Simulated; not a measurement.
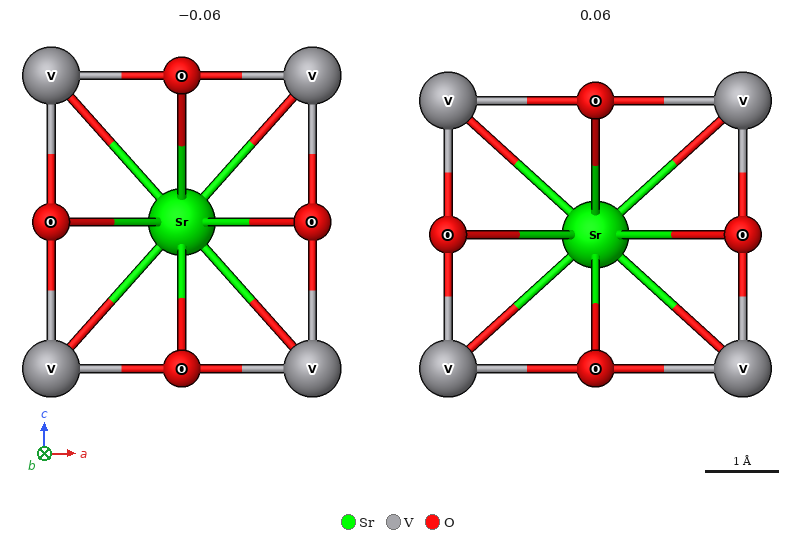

Crystalline SrVO3 (set up in Pm-3m), under biaxial strain in the a–b plane (c relaxed, atoms fixed by symmetry), with energies (extrapolated to zero smearing) counted from the relaxed crystal, which is the row at zero. The picture shows the first and the last member. A ball-and-stick model of the cell of the calculation, seen along the b axis.

Computed with an electronic-structure code: DFT PBE, scalar-relativistic, plane waves, PAW. Settings: plane-wave cutoff 420 eV; k-point mesh 10 × 10 × 10; occupations gaussian; smearing width 0.1 eV; collinear spin; force threshold 0.008 eV/Å.

| strain | energy (meV/atom) | a (Å) | c (Å) |
| --- | --- | --- | --- |
| −0.06 | 111.24 | 3.627 | 4.068 |
| −0.04 | ? | ? | ? |
| −0.02 | 10.64 | 3.782 | 3.918 |
| 0.0 | 0.00 | 3.859 | 3.859 |
| 0.02 | 9.40 | 3.936 | 3.808 |
| 0.04 | 35.32 | 4.013 | 3.756 |
| 0.06 | 73.86 | 4.090 | 3.720 |

Q: Fill in the missing row.

A: A parabola through three neighbouring rows (−0.06, −0.02, 0.0) gives, with Lagrange weights, (0.3333)(111.24) + (1.0000)(10.64) + (−0.3333)(0.00) = 47.72 meV/atom. The calculation gives 46.02 meV/atom (a = 3.705 Å, c = 3.985 Å). The estimate is 1.70 meV/atom too high. From the first member to the last: O–Sr 2.565 → 2.892 Å, O–V 1.814 → 2.045 Å, O–V 2.034 → 1.860 Å.

The whole series:

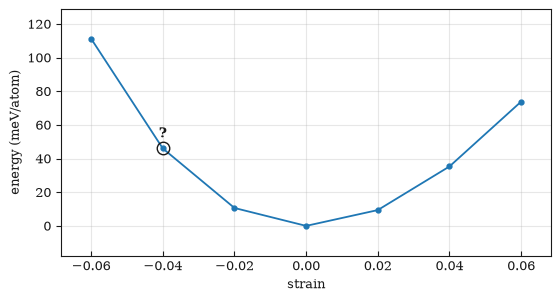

The cells carry a magnetic moment (0.2 to 0.0 μB per cell, summed over the sites, first to last member); only the order that this cell allows was tried.

Whether another phase lies lower wasn't checked.

Wall times with 5 atoms in the input, where recorded: PBE single point, 26 s on one thread of Arm Neoverse N1; PBE cell relaxation (6 runs), 67 s to 3.6 min each on one thread of Arm Neoverse V2. Launch command: `dft run input.yaml --threads 1 --pin off --max-ram 2560MiB --backend cpu --events-out ev --progress --plain --runs-dir out`. The times give a sense of scale, and aren't a controlled comparison. The hosts were shared, and the program was a development build.
